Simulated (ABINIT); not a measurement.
Single-point calculation of Hf

System: Hf (P-1, 2 atoms in the cell).
Method: Kohn-Sham DFT of a periodic cell, LDA-Teter, PseudoDojo NC SR LDA v0.4.1 standard, no spin polarisation (ABINIT 10.8.3).

The structure derives from an entry of the Crystallography Open Database.

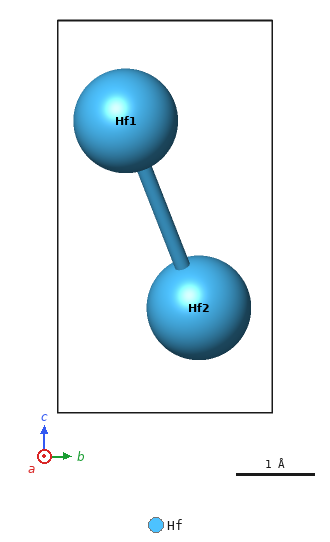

Figure 1. The structure as given in the input (ball-and-stick view of the cell of the calculation, along the a axis; atoms are numbered from 1 in the order of the input). An atom can appear more than once, as a periodic image.

Results in brief:

```tsv
quantity	value
outcome	converged
space group (tolerance 0.01 Å)	P-1 (2)
electrons treated	24
free energy	−3071.8208 eV
Fermi energy	10.300 eV
gap on the k-point mesh	none (metallic)
pressure	−8.38 GPa
largest force (length of the vector)	0.433 eV/Å
hardware	4 threads of Intel Xeon @ 2.50GHz (Skylake/Cascade Lake), 189 GiB of memory available, shared host
wall time	75 s (CPU time 5 min)
peak memory	0.28 GiB
```

Spin–orbit coupling is left out, which matters for Hf. The cell is under a tension of 8.4 GPa at this level, so it is not at its volume of zero pressure.

Input:
```
pp_dirpath "./"
pseudos "Hf.upf"

acell 3*1.0 Angstrom
rprim
     3.1967000000     0.0000000000     0.0000000000
    -1.5983500000     2.7684234083     0.0000000000
     0.0000000000     0.0000000000     5.0578000000
ntypat 1
znucl 72
natom 2
typat 1 1
xred
     0.6101740000     0.3170230000     0.7439460000
     0.3293190000     0.6579600000     0.2671660000
chkprim 0
chksymtnons 0
tolsym 1.0e-6

ecut 707.496042 eV

kptopt 1
ngkpt 8 8 4
nshiftk 1
shiftk 0.0 0.0 0.0

ixc 1

nband 16
occopt 3
tsmear 0.00183747

nstep 100
tolvrs 1.0e-10

iomode 3
prtwf 0
prtden 0
prteig 0
prtebands 0
enunit 1
```

Run as:
```bash
mpirun --bind-to none -np 4 abinit run.abi > log 2>&1
```

Log:
```
.Version 10.8.3 of ABINIT
 Symmetries : space group P-1 (#  2); Bravais aP (primitive triclinic)
================================================================================
 Values of the parameters that define the memory need of the present run
     intxc =       0    ionmov =       0      iscf =       7    lmnmax =       8
     lnmax =       8     mgfft =      45  mpssoang =       4    mqgrid =    3001
     natom =       2  nloc_mem =       1    nspden =       1   nspinor =       1
    nsppol =       1      nsym =       2    n1xccc =    2501    ntypat =       1
    occopt =       3   xclevel =       1
       mpw =        1924          nfft =       40500          nkpt =         132
================================================================================
================================================================================

--------------------------------------------------------------------------------
------------- Echo of variables that govern the present computation ------------
--------------------------------------------------------------------------------
 -outvars: echo values of preprocessed input variables --------
            acell      1.8897261259E+00  1.8897261259E+00  1.8897261259E+00 Bohr
              amu      1.78490000E+02
          chkprim           0
      chksymtnons           0
             ecut      2.60000000E+01 Hartree
           enunit           1
                       outvar_i_n : Printing only first  50 k-points.
                       outvar_i_n : Printing only first  50 k-points.
         kptrlatt        8    0    0      0    8    0      0    0    4
          kptrlen      3.82314272E+01
            natom           2
            nband          16
            ngfft          30      30      45
             nkpt         132
            nstep         100
             nsym           2
           ntypat           1
                       prtocc : prtvol=0, do not print more k-points.
           occopt           3
           prtden           0
        prtebands           0
           prteig           0
            prtwf           0
            rprim      3.1967000000E+00  0.0000000000E+00  0.0000000000E+00
                      -1.5983500000E+00  2.7684234083E+00  0.0000000000E+00
                       0.0000000000E+00  0.0000000000E+00  5.0578000000E+00
          spgroup           2
           tolsym      1.00000000E-06
           tolvrs      1.00000000E-10
           tsmear      1.83747000E-03 Hartree
            typat      1  1
                       outvars : Printing only first  50 k-points.
           xangst      1.4438295137E+00  8.7765389417E-01  3.7627300788E+00
                       1.0836813000E-03  1.8215118657E+00  1.3512721948E+00
            xcart      2.7284423535E+00  1.6585254933E+00  7.1105293346E+00
                       2.0478608648E-03  3.4421585613E+00  2.5535343697E+00
             xred      6.1017400000E-01  3.1702300000E-01  7.4394600000E-01
                       3.2931900000E-01  6.5796000000E-01  2.6716600000E-01
            znucl       72.00000

================================================================================

 chkinp: Checking input parameters for consistency.

================================================================================
== DATASET  1 ==================================================================

--- !DatasetInfo
iteration_state: {dtset: 1, }
dimensions: {natom: 2, nkpt: 132, mband: 16, nsppol: 1, nspinor: 1, nspden: 1, mpw: 1924, }
cutoff_energies: {ecut:  26.0, pawecutdg:  -1.0, }
electrons: {nelect:   2.40000000E+01, charge:   0.00000000E+00, occopt:   3.00000000E+00, tsmear:   1.83747000E-03, }
meta: {optdriver: 0, ionmov: 0, optcell: 0, iscf: 7, paral_kgb: 0, }
...

 Exchange-correlation functional for the present dataset will be:
  LDA: new Teter (4/93) with spin-polarized option - ixc=1
  S. Goedecker, M. Teter, J. Huetter, PRB 54, 1703 (1996)

 Real(R)+Recip(G) space primitive vectors, cartesian coordinates (Bohr,Bohr^-1):
 R(1)=  6.0408875  0.0000000  0.0000000  G(1)=  0.1655386  0.0955737  0.0000000
 R(2)= -3.0204438  5.2315620  0.0000000  G(2)=  0.0000000  0.1911475  0.0000000
 R(3)=  0.0000000  0.0000000  9.5578568  G(3)=  0.0000000  0.0000000  0.1046260
 Unit cell volume ucvol=  3.0205960E+02 bohr^3
 Angles (23,13,12)=  9.00000000E+01  9.00000000E+01  1.20000000E+02 degrees

 getcut: wavevector=  0.0000  0.0000  0.0000  ngfft=  30  30  45
         ecut(hartree)=     26.000   => boxcut(ratio)=   2.00558

--- Pseudopotential description ------------------------------------------------
- pspini: atom type   1  psp file is ./Hf.upf
12 -1012 3 -1 1618                            pspcod,pspxc,lmax,lloc,mmax
     nproj     2     2     2     2

   1.05304316E+03                                ecore*ucvol(ha*bohr**3)
--------------------------------------------------------------------------------

================================================================================

--- !BeginCycle
iteration_state: {dtset: 1, }
solver: {iscf: 7, nstep: 100, nline: 4, wfoptalg: 0, }
tolerances: {tolvrs: 1.00E-10, }
...

     iter   Etot(hartree)      deltaE(h)  residm     vres2
 ETOT  1  -112.83041924920    -1.128E+02 2.233E-01 4.369E+01
 ETOT  2  -112.88692404950    -5.650E-02 1.491E-02 3.156E+00
 ETOT  3  -112.88732325112    -3.992E-04 4.798E-03 7.722E-02
 ETOT  4  -112.88733380518    -1.055E-05 5.793E-03 9.680E-04
 ETOT  5  -112.88733397984    -1.747E-07 1.778E-03 1.997E-06
 ETOT  6  -112.88733398088    -1.037E-09 2.419E-03 1.503E-07
 ETOT  7  -112.88733398093    -5.036E-11 3.670E-04 4.722E-09
 ETOT  8  -112.88733398093    -2.331E-12 1.036E-03 5.123E-11

 At SCF step    8       vres2   =  5.12E-11 < tolvrs=  1.00E-10 =>converged.

 Cartesian components of stress tensor (hartree/bohr^3)
  sigma(1 1)=  2.93027819E-04  sigma(3 2)= -2.25315935E-06
  sigma(2 2)=  2.93490390E-04  sigma(3 1)= -1.83710167E-05
  sigma(3 3)=  2.68047974E-04  sigma(2 1)=  4.09093838E-05

--- !ResultsGS
iteration_state: {dtset: 1, }
comment   : Summary of ground state results
lattice_vectors:
- [  6.0408875,   0.0000000,   0.0000000, ]
- [ -3.0204438,   5.2315620,   0.0000000, ]
- [  0.0000000,   0.0000000,   9.5578568, ]
lattice_lengths: [   6.04089,    6.04089,    9.55786, ]
lattice_angles: [ 90.000,  90.000, 120.000, ] # degrees, (23, 13, 12)
lattice_volume:   3.0205960E+02
convergence: {deltae: -2.331E-12, res2:  5.123E-11, residm:  1.036E-03, diffor: null, }
etotal    :  -1.12887334E+02
entropy   :   0.00000000E+00
fermie    :   3.78529076E-01
cartesian_stress_tensor: # hartree/bohr^3
- [  2.93027819E-04,   4.09093838E-05,  -1.83710167E-05, ]
- [  4.09093838E-05,   2.93490390E-04,  -2.25315935E-06, ]
- [ -1.83710167E-05,  -2.25315935E-06,   2.68047974E-04, ]
pressure_GPa:  -8.3807E+00
xred      :
- [  6.1017E-01,   3.1702E-01,   7.4395E-01, Hf]
- [  3.2932E-01,   6.5796E-01,   2.6717E-01, Hf]
cartesian_forces: # hartree/bohr
- [  5.00783833E-03,   5.85437889E-04,   6.73299292E-03, ]
- [ -5.00783833E-03,  -5.85437889E-04,  -6.73299292E-03, ]
force_length_stats: {min:   8.41156204E-03, max:   8.41156204E-03, mean:   8.41156204E-03, }
...

 Integrated electronic density in atomic spheres:
 ------------------------------------------------
 Atom  Sphere_radius  Integrated_density
    1        2.00000          8.42010148
    2        2.00000          8.42569608
================================================================================

 ----iterations are completed or convergence reached----

 Mean square residual over all n,k,spin=   31.570E-07; max=  10.359E-04
 reduced coordinates (array xred) for    2 atoms
       0.610174000000      0.317023000000      0.743946000000
       0.329319000000      0.657960000000      0.267166000000
 rms dE/dt=  4.1641E-02; max dE/dt=  6.4353E-02; dE/dt below (all hartree)
    1      -0.030251788009      0.012063139365     -0.064352982122
    2       0.030251788009     -0.012063139365      0.064352982122

 cartesian coordinates (angstrom) at end:
    1      1.44382951375000     0.87765389416949     3.76273007880000
    2      0.00108368130000     1.82151186572507     1.35127219480000

 cartesian forces (hartree/bohr) at end:
    1      0.00500783833104     0.00058543788924     0.00673299291580
    2     -0.00500783833104    -0.00058543788924    -0.00673299291580
 frms,max,avg= 4.8564176E-03 6.7329929E-03   0.000E+00  0.000E+00  0.000E+00 h/b

 cartesian forces (eV/Angstrom) at end:
    1      0.25751340074374     0.03010442666431     0.34622441626893
    2     -0.25751340074374    -0.03010442666431    -0.34622441626893
 frms,max,avg= 2.4972703E-01 3.4622442E-01   0.000E+00  0.000E+00  0.000E+00 e/A
 length scales=  1.889726125908  1.889726125908  1.889726125908 bohr
              =  1.000000000000  1.000000000000  1.000000000000 angstroms
 Fermi (or HOMO) energy (eV) =  10.30030   Average Vxc (eV)= -11.98452
 Eigenvalues (   eV  ) for nkpt= 132  k points:
 kpt#   1, nband= 16, wtk=  0.00391, kpt=  0.0000  0.0000  0.0000 (reduced coord)
 -51.60323  -51.52439  -20.74042  -20.00242  -19.94850  -19.86172  -19.82816  -19.81607
   2.96307    6.58637   10.90861   11.31260   11.51731   11.65516   12.13100   12.31296
 prteigrs : prtvol=0 or 1, do not print more k-points.

--- !EnergyTerms
iteration_state     : {dtset: 1, }
comment             : Components of total free energy in Hartree
kinetic             :  2.89422358518507E+01
hartree             :  1.43464824883642E+01
xc                  : -2.82425829348150E+01
Ewald energy        : -7.79391367985408E+01
psp_core            :  3.48620982265766E+00
local_psp           : -5.85607357398218E+01
non_local_psp       :  5.08068044943653E+00
internal            : -1.12886846860869E+02
'-kT*entropy'       : -4.87120059279536E-04
total_energy        : -1.12887333980928E+02
total_energy_eV     : -3.07182084723408E+03
band_energy         : -1.40971536855011E+01
...

 Cartesian components of stress tensor (hartree/bohr^3)
  sigma(1 1)=  2.93027819E-04  sigma(3 2)= -2.25315935E-06
  sigma(2 2)=  2.93490390E-04  sigma(3 1)= -1.83710167E-05
  sigma(3 3)=  2.68047974E-04  sigma(2 1)=  4.09093838E-05

-Cartesian components of stress tensor (GPa)         [Pressure= -8.3807E+00 GPa]
- sigma(1 1)=  8.62117607E+00  sigma(3 2)= -6.62902368E-02
- sigma(2 2)=  8.63478538E+00  sigma(3 1)= -5.40493971E-01
- sigma(3 3)=  7.88624365E+00  sigma(2 1)=  1.20359563E+00

== END DATASET(S) ==============================================================
================================================================================

 -outvars: echo values of variables after computation  --------
            acell      1.8897261259E+00  1.8897261259E+00  1.8897261259E+00 Bohr
           etotal     -1.1288733398E+02
            fcart      5.0078383310E-03  5.8543788924E-04  6.7329929158E-03
                      -5.0078383310E-03 -5.8543788924E-04 -6.7329929158E-03
            rprim      3.1967000000E+00  0.0000000000E+00  0.0000000000E+00
                      -1.5983500000E+00  2.7684234083E+00  0.0000000000E+00
                       0.0000000000E+00  0.0000000000E+00  5.0578000000E+00
           strten      2.9302781875E-04  2.9349038981E-04  2.6804797355E-04
                      -2.2531593523E-06 -1.8371016673E-05  4.0909383804E-05
           xangst      1.4438295137E+00  8.7765389417E-01  3.7627300788E+00
                       1.0836813000E-03  1.8215118657E+00  1.3512721948E+00
             xred      6.1017400000E-01  3.1702300000E-01  7.4394600000E-01
                       3.2931900000E-01  6.5796000000E-01  2.6716600000E-01
 Calculation completed.
```

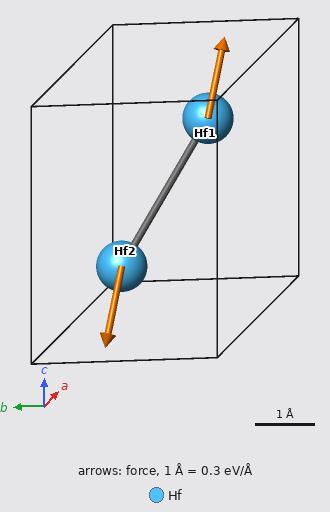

Figure 2. Forces on the atoms as orange arrows (ball-and-stick view of the cell of the calculation, seen at an oblique angle; atoms are numbered from 1 in the order of the input). The largest act on Hf1, Hf2 (0.43 eV/Å). The geometry is not a stationary point of this energy.
